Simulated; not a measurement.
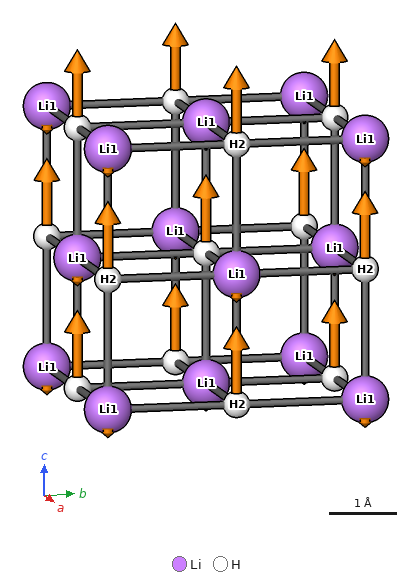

The lowest optical mode of crystalline LiH, space group Fm-3m (No. 225), at the zone centre. Displacements are drawn as orange arrows; their common scale and sign are arbitrary. Style: ball-and-stick. Shown: the conventional cell (4 times the calculation's cell), slightly off an axis. Lengths and directions refer to the drawn axes.

Method: DFT PBEsol, scalar-relativistic, plane waves, PAW. Set-up: plane-wave cutoff 420 eV; k-point mesh 10 × 10 × 10; occupations fixed; no spin polarisation.

Frequencies are those without the non-analytic (LO–TO) term.

Q: Is the structure stable against all modes at this point?

A: Yes: this softest mode has a real frequency, and so have all others here. That speaks for this wave vector alone: the rest of the zone isn't judged here. This is the T₁u mode (triply degenerate; one member of the set is drawn) at 621 cm⁻¹, the only optical level, infrared-active by symmetry. The H sublattice moves against the Li sublattice, along c; it stretches short H–Li bonds (1.99 Å); the kinetic energy is shared as H 87 %, Li 13 %. Its infrared intensity is 81 (D/Å)²/amu for the set. The value is the transverse one; the longitudinal partner lies at 1080 cm⁻¹.

The PBEsol phonon run behind this took 8.5 s (wall time) on one thread of Arm Neoverse V1, with a peak memory of 0.37 GiB. Launch command: `dft run input.yaml --threads 1 --pin off --max-ram 4096MiB --backend cpu --events-out ev --progress --plain --runs-dir out`. The host was shared with other jobs. The program was a development build.
